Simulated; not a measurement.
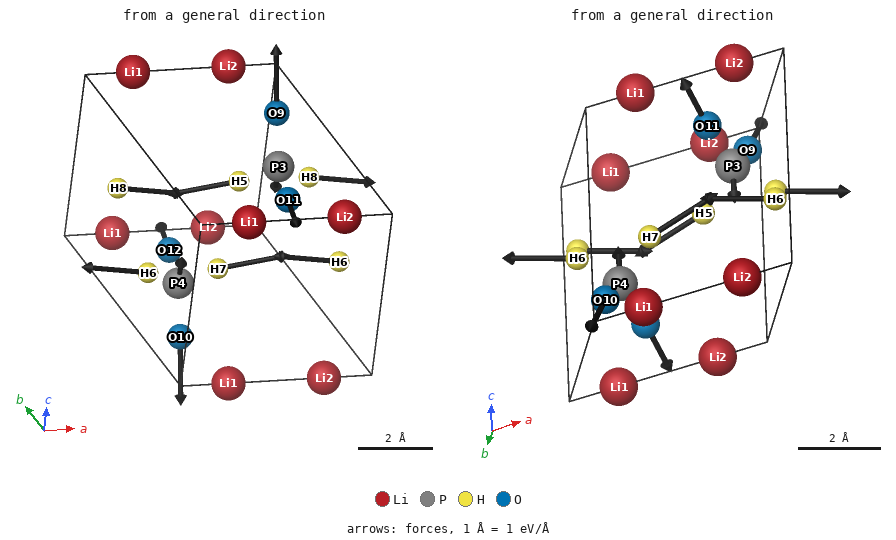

Shown here is a spheres-only view of the crystal, taken from two general directions. The simulation cell is outlined; an atom on or near a face, edge or corner is repeated at each equivalent position. The arrows are the computed forces on the atoms.

System: LiPH₂O₂. Level of theory and settings: unnamed code, DFT, PAW plane waves, r2SCAN, 500 eV cutoff, the zone sampled with 5×5×4 points, Fermi-Dirac smearing of 0.1 eV, no spin polarisation.

Question: Judging by the arrows, is the geometry relaxed?

Answer: No. The atoms still feel forces of up to about 1.8 eV/Å, far above a usual threshold of 0.01 to 0.03 eV/Å.

Provenance: a measured structure from the Crystallography Open Database, scaled to 100.4 % of the listed volume; not relaxed. It was run through an electronic-structure code as a DFT input.

The run behind this (12 atoms in its input) took 20 s on one thread (processor not recorded). The program was a development build.
